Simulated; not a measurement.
La2O3

The calculation's input:

```
crystal:
  lattice:
    - [7.0069251275, -1.9678382945, -0.1895047745]
    - [7.0069251275, 1.9678382945, -0.1895047745]
    - [-1.7986250808, 0.0, 8.9862525574]
  atoms:
    - { symbol: La, position: [0.3068630447, 0.3068630447, 0.8598538068] }
    - { symbol: La, position: [0.6401923329, 0.6401923329, 0.5265116677] }
    - { symbol: La, position: [0.6931369553, 0.6931369553, 0.1401461932] }
    - { symbol: La, position: [0.02647653, 0.02647653, 0.8068126695] }
    - { symbol: La, position: [0.3598076671, 0.3598076671, 0.4734883323] }
    - { symbol: La, position: [0.97352347, 0.97352347, 0.1931873305] }
    - { symbol: O, position: [0.1598224539, 0.1598224539, 0.6735060514] }
    - { symbol: O, position: [0.1666543302, 0.1666543302, 0.3333222072] }
    - { symbol: O, position: [0.5068567463, 0.5068567463, 0.6598173535] }
    - { symbol: O, position: [0.1735187007, 0.1735187007, 0.9931501543] }
    - { symbol: O, position: [0.8264812993, 0.8264812993, 0.0068498457] }
    - { symbol: O, position: [0.8401775461, 0.8401775461, 0.3264939486] }
    - { symbol: O, position: [0.4931432537, 0.4931432537, 0.3401826465] }
    - { symbol: O, position: [0.8333456698, 0.8333456698, 0.6666777928] }
    - { symbol: O, position: [0.5, 0.5, 0.0] }
kpoints:
  mp_grid: { grid: [8, 8, 4] }
  band_path:
    path:
      - [0.0, 0.0, 0.0]
      - [0.3333694588, -0.3333694588, 0.0]
      - [0.6666305412, 0.3333694588, 1.0]
      - [0.5, 0.5, 1.0]
      - [0.0, 0.0, 1.5]
      - [0.1666442324, -0.1666442324, 1.5]
      - [-0.1666442324, -0.8333557676, 0.5]
      - [-0.5, -0.5, 0.5]
      - [0.0, -0.5, 1.0]
      - [0.0, 0.5, 0.5]
      - [0.125, -0.375, -0.5]
    npoints: 1
hamiltonian:
  xc: pbe
scf:
  occupations: { method: fixed }
  n_extra_bands: 14
magnetization:
  noncollinear: true
  spin_orbit: true
output:
  forces: true
  stress: true
  eigenvalues: true
  write_density: true
  write_potential: true
  elf: true
  volumetric_format: npy
```

Space group P-3m1 (the symbol depends on the tolerance); a cell that goes back to a database of computed crystals (as listed there, or changed since), not necessarily the ambient phase; started from the database structure prototype, which need not be the ambient phase.

Level of theory: DFT, PBE with spin-orbit coupling, plane waves, PAW.

The density is the valence pseudo-density of a PAW calculation; it isn't the true density close to the nuclei.

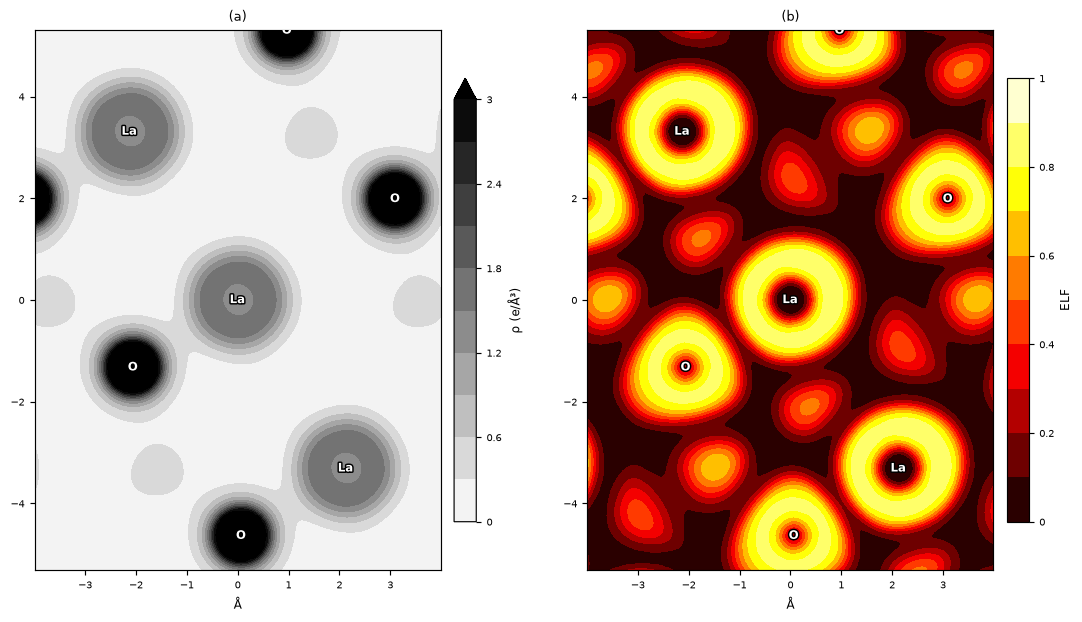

Figure 1. (a) valence pseudo-density; (b) electron localisation function on the (101) plane of the calculation cell.

Question: Read the bonding off the picture.

Answer: The plane passes through La and O nuclei. La–O (2.45 Å): ρ is about 0.43 e/Å³ halfway; the ELF is about 0.25 at the midpoint (a largely ionic contact). Between the atoms the lowest density in this plane is 0.04 e/Å³. The features right at La lie inside the PAW spheres, where the map follows smoothed inner orbitals and isn't to be read closely.

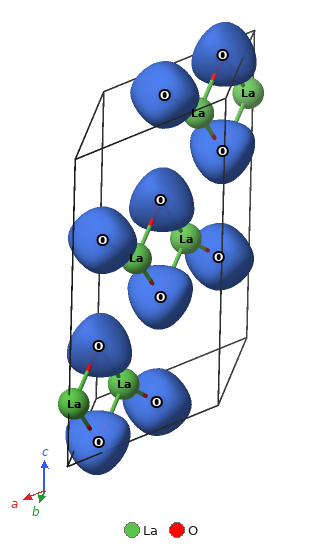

Figure 2. Isosurface of the electron localisation function at 0.6 (blue), seen at an oblique angle. Only the valence region is drawn (cores and ρ < 0.01 e/Å³ removed). Sticks mark near contacts.

Question: Describe the localisation domains.

Answer: At this value the surface marks out nine regions wrapped around O (the valence shell of each), counted in one cell of 15 atoms. Any copies at cell faces, edges or corners count once. Profiles from the grid: La–O (2.37 Å): the ELF is about 0.25 at the midpoint: a closed-shell, largely ionic contact.

Question: Does the calculation make it a metal, or give it a gap?

Answer: It is gapped, with a Kohn–Sham gap of 3.8 eV at the computed k-points (the band edges may lie off the mesh, which would make the gap smaller).

The run behind this (15 atoms in its input) took 18 s of wall time on one NVIDIA H100 GPU, with 2 threads of AMD EPYC 7R13 (Zen 3). The host was shared, so the time is rough. The program was a development build.
